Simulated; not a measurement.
# Calculations on GaP

## 1. Vibrations

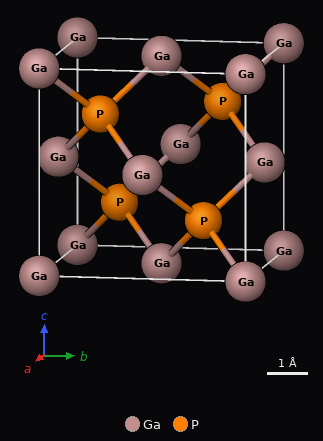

Phonons of solid GaP relaxed at 2 GPa, space group F-43m (No. 216), at the zone centre. Style: ball-and-stick. Shown: the conventional cell (4 times the calculation's cell), slightly off an axis. Lengths and directions refer to the drawn axes.

All numbers below come from DFT LDA, scalar-relativistic, plane waves, PAW.

The input:
```yaml
crystal:
  lattice:
    - [0.0, 2.6766985327, 2.6766985327]
    - [2.6766985327, 0.0, 2.6766985327]
    - [2.6766985327, 2.6766985327, 0.0]
  atoms:
    - { symbol: Ga, position: [0.0, 0.0, 0.0] }
    - { symbol: P, position: [0.75, 0.75, 0.75] }
basis:
  ecutwfc: 420
kpoints:
  mp_grid: { grid: [10, 10, 10] }
hamiltonian:
  xc: lda
scf:
  occupations: { method: fixed }
output:
  eigenvalues: true
phonons:
  method: dfpt
  dielectric: true
  rigid_motions: translations
  eigenvectors: true
```

Command:
```bash
dft run input.yaml --threads 1 --pin off --max-ram 3072MiB --backend cpu --events-out ev --progress --plain --runs-dir out
```

Frequencies are those without the non-analytic (LO–TO) term.

> Which optical modes does it have, at what frequencies, and is it stable there?

The calculation's cell holds 2 atoms, so there are 3 optical modes, in 1 level. The optical modes span T₂. No level is unstable.

```tsv
level	symmetry	frequency (cm⁻¹)	activity
1	T₂	374	infrared- and Raman-active
```

The displacement patterns (one member of each degenerate set):

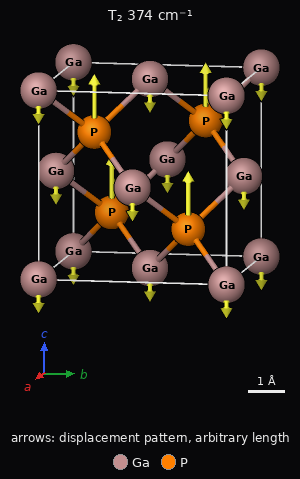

## 2. Vibrations

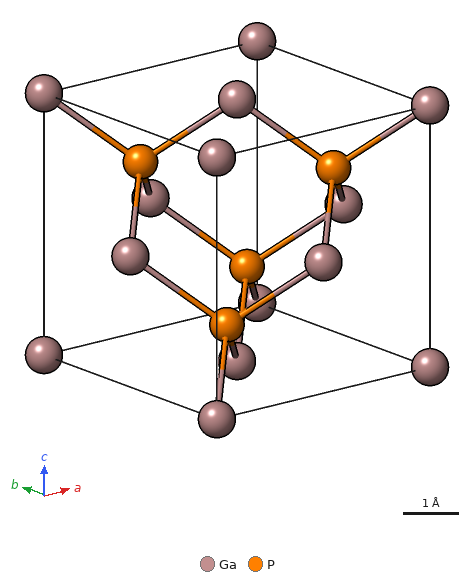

Normal modes of solid GaP relaxed at 25 GPa, at the zone centre. The picture is a ball-and-stick view of the conventional cell (4 times the calculation's cell), seen from a free direction. Lengths and directions refer to the drawn axes.

The calculation used DFT LDA, scalar-relativistic, plane waves, PAW. Set-up: plane-wave cutoff 420 eV; k-point mesh 10 × 10 × 10; occupations fixed; target pressure 25 GPa; no spin polarisation.

Frequencies are those without the non-analytic (LO–TO) term.

Question: List the optical modes.

Answer: The calculation's cell holds 2 atoms, so there are 3 optical modes, in 1 level. The optical modes span T₂. No level is unstable.

```tsv
level	symmetry	frequency (cm⁻¹)	activity
1	T₂	455	infrared- and Raman-active
```

The displacement patterns (one member of each degenerate set):

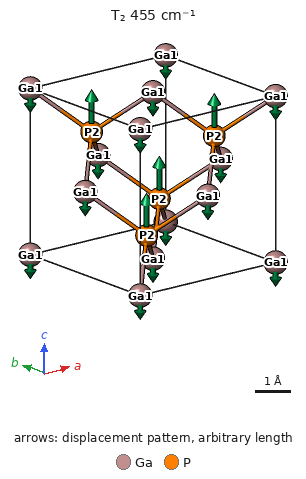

## 3. One mode

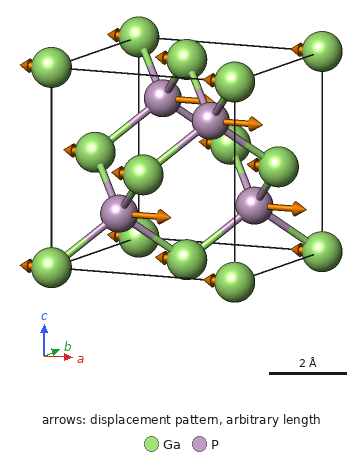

One vibrational mode of a crystal of GaP relaxed at 6 GPa at the zone centre. The orange arrows are the displacements of the atoms (eigenvector over the root of the mass), of arbitrary overall length and sign. A ball-and-stick model of the conventional cell (4 times the calculation's cell), seen from a free direction. Lengths and directions refer to the drawn axes.

Method: DFT PBEsol, scalar-relativistic, plane waves, PAW. (plane-wave cutoff 420 eV; k-point mesh 10 × 10 × 10; occupations fixed; target pressure 6 GPa; no spin polarisation)

Frequencies are those without the non-analytic (LO–TO) term.

What mode is this, and where does it lie in the spectrum?

Answer. This is the T₂ mode (triply degenerate; one member of the set is drawn) at 385 cm⁻¹, the only optical level, infrared- and Raman-active by symmetry. The P sublattice moves against the Ga sublattice, along a; the kinetic energy is shared as P 69 %, Ga 31 %. Its infrared intensity is 13 (D/Å)²/amu for the set. The value is the transverse one; the longitudinal partner lies at 415 cm⁻¹.

## 4. Softest mode

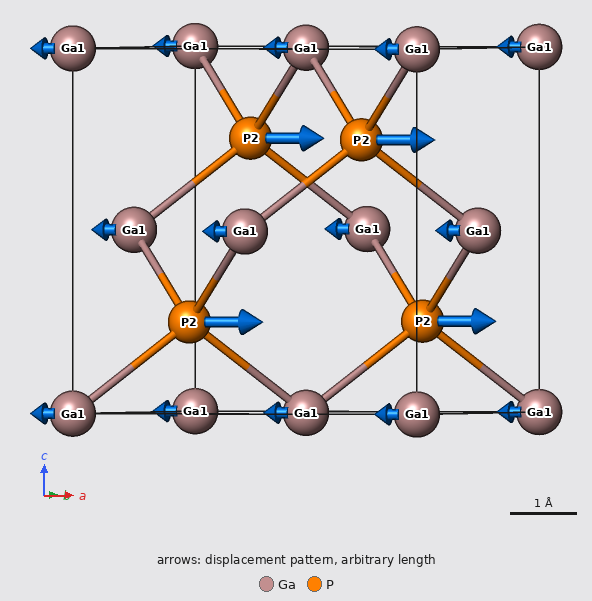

The lowest optical mode of solid GaP relaxed at −3 GPa, space group F-43m (No. 216), at the zone centre. Displacements are drawn as blue arrows; their common scale and sign are arbitrary. A ball-and-stick model of the conventional cell (4 times the calculation's cell), seen from a free direction. Lengths and directions refer to the drawn axes.

Theory: DFT PBE, scalar-relativistic, plane waves, PAW. Settings: plane-wave cutoff 420 eV; k-point mesh 8 × 8 × 8; occupations fixed; target pressure -3 GPa; no spin polarisation.

Frequencies are those without the non-analytic (LO–TO) term.

**Is this crystal at a minimum with respect to the drawn distortion?**

Yes: this softest mode has a real frequency, and so have all others here. That speaks for this wave vector alone: the rest of the zone isn't judged here. This is the T₂ mode (triply degenerate; one member of the set is drawn) at 9.8 THz, the only optical level, infrared- and Raman-active by symmetry. The P sublattice moves against the Ga sublattice, along a; the kinetic energy is shared as P 69 %, Ga 31 %. Its infrared intensity is 17 (D/Å)²/amu for the set. The value is the transverse one; the longitudinal partner lies at 362 cm⁻¹.

Wall times: PBEsol phonon run, 26 s; LDA phonon run (2 runs), 26 to 60 s each; PBE phonon run, 53 s. They ran on one thread of various AMD EPYC and Intel Xeon processors. This isn't a like-for-like benchmark. The hosts were shared, and the program was a development build.
